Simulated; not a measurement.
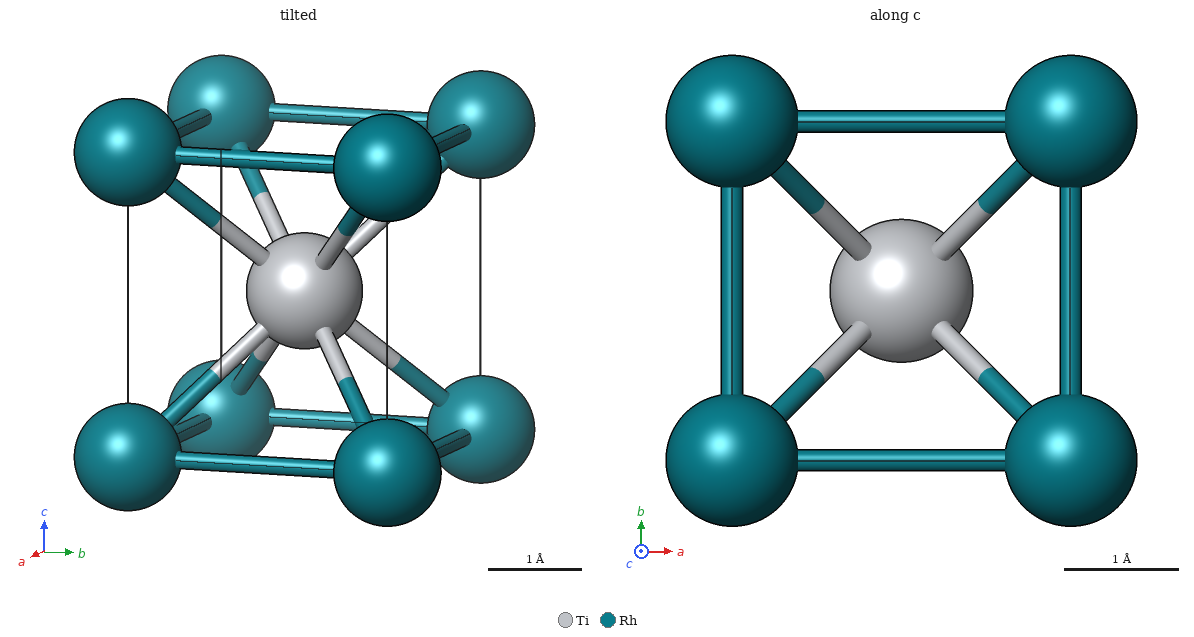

Ball-and-stick drawing of the structure, looking slightly off an axis and along the c axis. The wireframe shows the conventional unit cell. Cell: a = 2.988 Å, b = 2.988 Å, c = 3.350 Å, α = 90.00°, β = 90.00°, γ = 90.00°.

What structure is drawn here?

- The formula is TiRh.
- Space group P4/mmm (No. 123), lattice primitive tetragonal.
- Counting shared atoms by their share gives 1 Ti, 1 Rh, or 2 atoms.
- Ti is coordinated by eight Rh and four Ti (about 2.7 Å to Rh, 3.0 Å to Ti). The coordination shell of Rh holds eight Ti and four Rh (about 2.7 Å to Ti, 3.0 Å to Rh). Not all metal-metal contacts are counted.
- The bonds build a three-dimensional framework.

Starting structure: a structure as deposited in the Crystallography Open Database. Earlier steps of the study may have refined or changed the cell and positions. It went into a calculation with the program.

The PBE single point behind this (2 atoms in its input) needed 1.1 s (wall time) on one thread of Arm Neoverse V2, with a peak memory of 0.29 GiB. The host was shared, and the program was a development build.
